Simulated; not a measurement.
## Electronic structure of WS2 in real space

```yaml
crystal:
  lattice:
    - [3.14578, 0.00000, 0.00000]
    - [-1.57289, 2.72432, 0.00000]
    - [0.00000, 0.00000, 33.90684]
  atoms:
    - { symbol: W, position: [0.33333, 0.66667, 0.00000] }
    - { symbol: W, position: [0.33333, 0.66667, 0.50000] }
    - { symbol: S, position: [0.66667, 0.33333, 0.45379] }
    - { symbol: S, position: [0.66667, 0.33333, 0.95379] }
    - { symbol: S, position: [0.66667, 0.33333, 0.04621] }
    - { symbol: S, position: [0.66667, 0.33333, 0.54621] }
```

Space group P-6m2; a cell that goes back to a database of computed crystals (as listed there, or changed since), not necessarily the ambient phase.

All numbers below come from an electronic-structure code, DFT PBEsol, scalar-relativistic, plane waves, PAW.

Core electrons are frozen (PAW), and the valence fields are smoothed inside the atomic spheres.

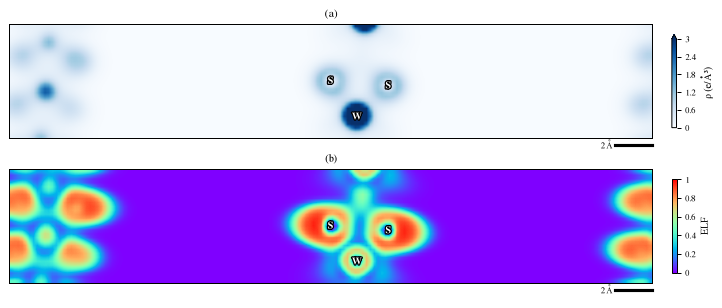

Figure 1. (a) valence pseudo-density; (b) electron localisation function on the (111) plane of the calculation cell.

**Interpret the plot.**

- The section cuts through W and S sites.
- Atoms just off the plane (W, 0.7 Å away and S, 0.6 Å away) can leave unmarked features too.
- W–S (2.40 Å): ρ at the midpoint is about 0.64 e/Å³; the ELF peaks at about 0.85 in the valence shell of S, 0.8 Å from its nucleus, and is about 0.50 at the midpoint.
- The density dies away to nearly zero in the voids.
- The features right at W lie inside the PAW spheres, where the map follows smoothed inner orbitals and isn't to be read closely.

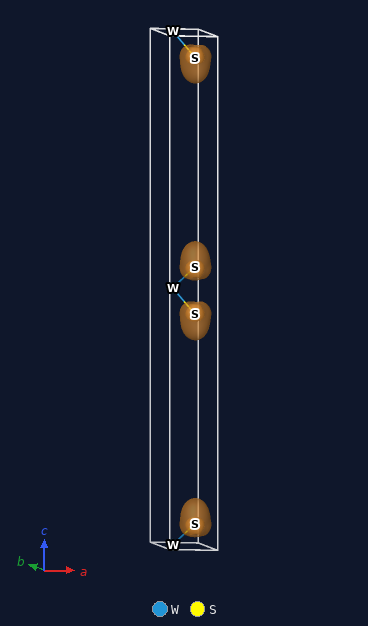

Figure 2. Isosurface of the electron localisation function at 0.75 (orange), seen slightly off an axis. Core shells and regions of very low density are left out. Sticks mark near contacts.

**Where are the electrons localised?**

At this value the surface marks out four regions wrapped around S (the valence shell of each), counted in one cell of 6 atoms. Regions shared between cells count once.

**Does the calculation give a band gap?**

It is gapped, with a Kohn–Sham gap of 1.9 eV on the k-point mesh (the band edges may lie off the mesh, which would make the gap smaller).

Run time: the PBEsol single point behind this (6 atoms in its input) took 7.1 s of wall time on 2 threads of Intel Xeon Platinum 8488C (Sapphire Rapids), with a peak memory of 0.6 GiB. The command was `dft run input.yaml --threads 2 --pin off --max-ram 5120MiB --backend cpu --events-out ev --progress --plain --runs-dir out`. The host was shared, and the program was a development build.
